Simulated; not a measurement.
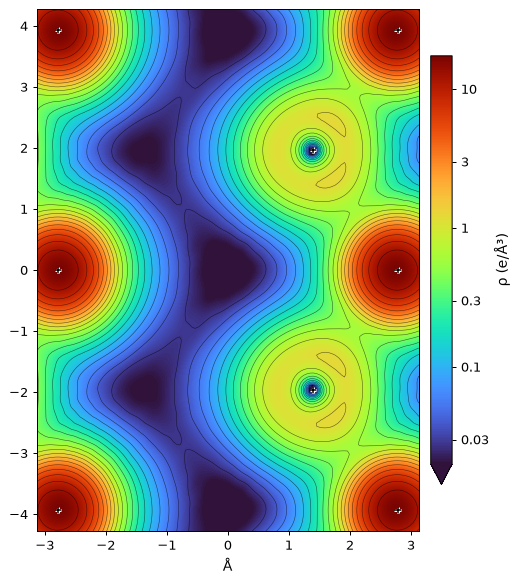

The valence pseudo-density on a plane through atoms (crosses mark nuclei in the plane).

Level of theory: DFT, PBEsol, PAW with the program's default frozen-core files, scalar-relativistic; relaxation of cell and atoms.

Candidates:
A. HgS, a = 5.56 Å, b = 5.56 Å, c = 5.56 Å, α = 90.00°, β = 90.00°, γ = 90.00°. Space group F-43m; computed pressure about 15 GPa in this cell.
B. ScB$_{2}$, a = 3.13 Å, b = 3.13 Å, c = 3.49 Å, α = 90.00°, β = 90.00°, γ = 120.00°. Space group P6/mmm; computed without spin polarisation.

Q: Which candidate gave the map?

A: Candidate A: HgS on the (110) plane of the conventional cell, which holds Hg and S. Hg–S (2.41 Å): the density is about 0.6 e/Å³ at the midpoint.

Of two timed runs behind this (PBEsol relaxation), the shorter took 6.2 s of wall time and the longer 47 s, on one thread of Intel Xeon Platinum 8375C (Ice Lake) or Intel Xeon Platinum 8488C (Sapphire Rapids). Shared hosts; development build.
